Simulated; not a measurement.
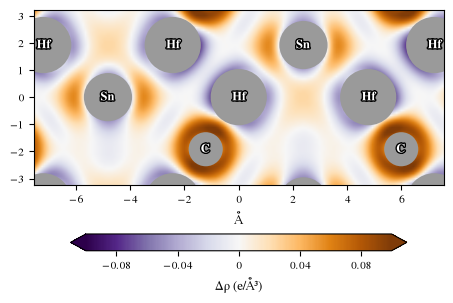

Figure. Hf₂SnC. Bonding charge density, ρ(crystal) − Σ ρ(neutral atoms): a map on the (110) plane of the conventional cell, with grey discs over the atomic cores. Cores are masked to 1.0 Å (Hf), 0.9 Å (Sn) and 0.6 Å (C).

Space group P6_3/mmc; the calculation finds a residual pressure of about 3 GPa at this fixed cell. The cell comes from a database of computed structures, not from a measurement.

All numbers below come from an electronic-structure code, DFT PBE, scalar-relativistic, plane waves, PAW.

The plotted fields are those of the smooth pseudo-waves, so they aren't physical inside the PAW spheres.

> Where does charge go when the atoms form this crystal?

C–Hf (2.27 Å): Δρ is +0.04 e/Å³ at the midpoint (close to a masked core, so read it with care).
Hf–Sn (3.06 Å): Δρ is +0.019 e/Å³ at the midpoint.
Hf–Hf (3.10 Å): Δρ is −0.011 e/Å³ at the midpoint.
Sn–Sn (3.33 Å): Δρ is +0.007 e/Å³ at the midpoint (this contact isn't in the plane drawn).
Over the whole cell, outside the masked cores, the largest gain, 0.1 e/Å³, lies 0.7 Å from a carbon nucleus, and the largest loss lies at the edge of the masked core of Hf.
In all about 0.23 e an atom is rearranged against the free atoms.
Bader charges: Hf +1.52, Sn −0.88 and C −2.16 e.

> Does the calculation give a gap?

It is a metal at this level of theory.

The run behind this (8 atoms in its input) needed 77 s of wall time on 2 threads of Arm Neoverse N1, with a peak memory of 0.76 GiB. Command: `dft run input.yaml --threads 2 --pin off --max-ram 4096MiB --backend cpu --events-out ev --progress --plain --runs-dir out`. The host was shared with other jobs. The program was a development build.
